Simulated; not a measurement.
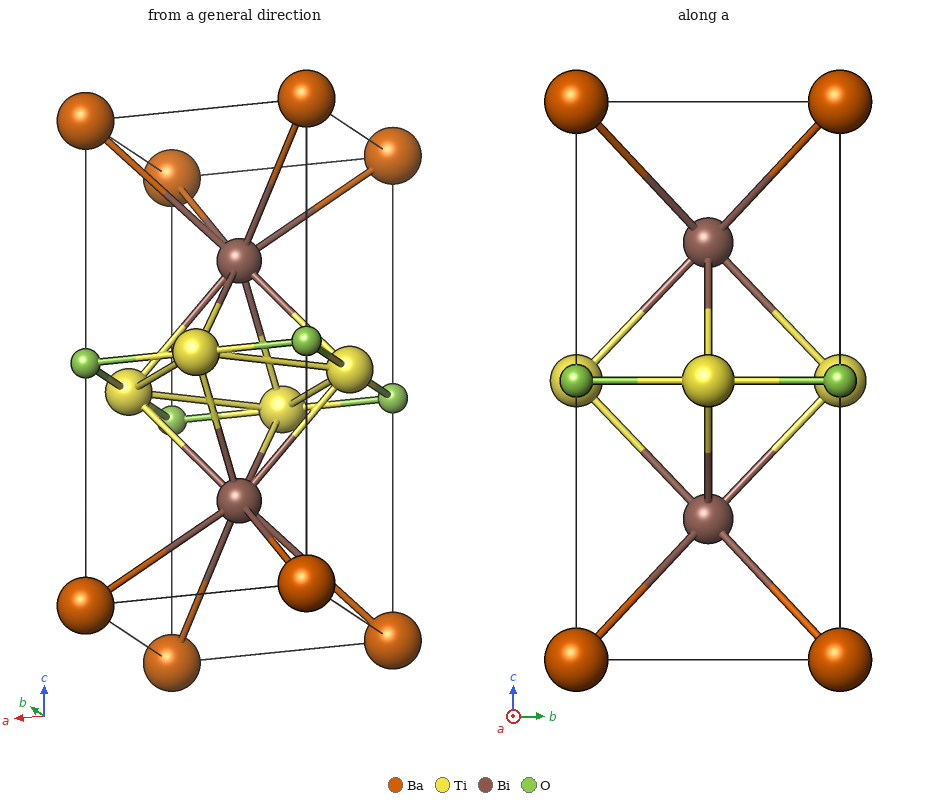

A ball-and-stick rendering, viewed from a general direction and along the a axis. The parallelepiped is the conventional unit cell.

Size of the cell: a = 4.115 Å, b = 4.115 Å, c = 8.707 Å, α = 90.00°, β = 90.00°, γ = 90.00°.

Find the formula by counting the atoms in the cell.

Answer. BaTi2Bi2O. The cell holds 1 Ba, 2 Ti, 2 Bi, 1 O, counting shared atoms by their share.

Give the space group.

Answer. P4/mmm (No. 123), with Ba on 1a, Ti on 2e, Bi on 2h and O on 1b.

Its origin is a structure based on an entry of the Materials Project. Earlier steps of the study may have refined or changed the cell and positions. A calculation with the program used it as input.

Run time: the r2SCAN single point behind this (6 atoms in its input) took 16 s of wall time on 2 threads of Intel Xeon 6975P-C (Granite Rapids), with a peak memory of 0.89 GiB. The host was shared with other jobs. The program was a development build.
